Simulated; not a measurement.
Here is a crystal structure:

```
CELL_PARAMETERS angstrom
2.98611 0.00000 0.00000
0.00000 4.22300 0.00000
0.00000 0.00000 4.22300
ATOMIC_POSITIONS crystal
Ti 0.00000 0.00000 0.00000
Co 0.50000 0.00000 0.42465
Ti 0.00000 0.50000 0.50000
Co 0.50000 0.50000 0.92465
```

Question: Describe what this structure looks like.

Answer: Formula: TiCo. It belongs to space group Amm2 (No. 38) and has a base-centred orthorhombic lattice. The cell has 4 atoms, namely 2 Ti, 2 Co.

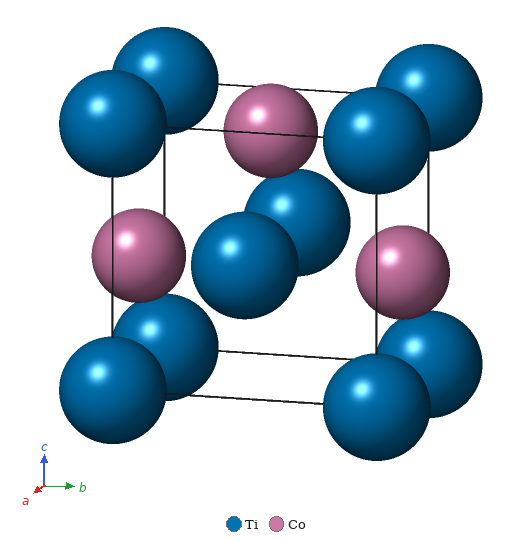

An orthographic spheres-only view of the structure, slightly off an axis. Thin lines show the conventional unit cell, with boundary atoms drawn in all their periodic places. Colours: titanium blue, cobalt pink.

Origin of the cell: a structure listed in the Materials Project. The cell was then strained or its atoms displaced on purpose. It was run through an electronic-structure code as a DFT input.

At this level of theory the cell isn't at rest (compressed, at 4 GPa and force components up to 1.0 eV/Å), so its distances can differ from those at equilibrium, the more so the softer the solid.

The PBE single point behind this (2 atoms in its input) took 1.8 min of wall time on one thread of Intel Xeon Platinum 8259CL (Skylake/Cascade Lake), with a peak memory of 0.97 GiB. The host was shared, so the time is rough. The program was a development build.
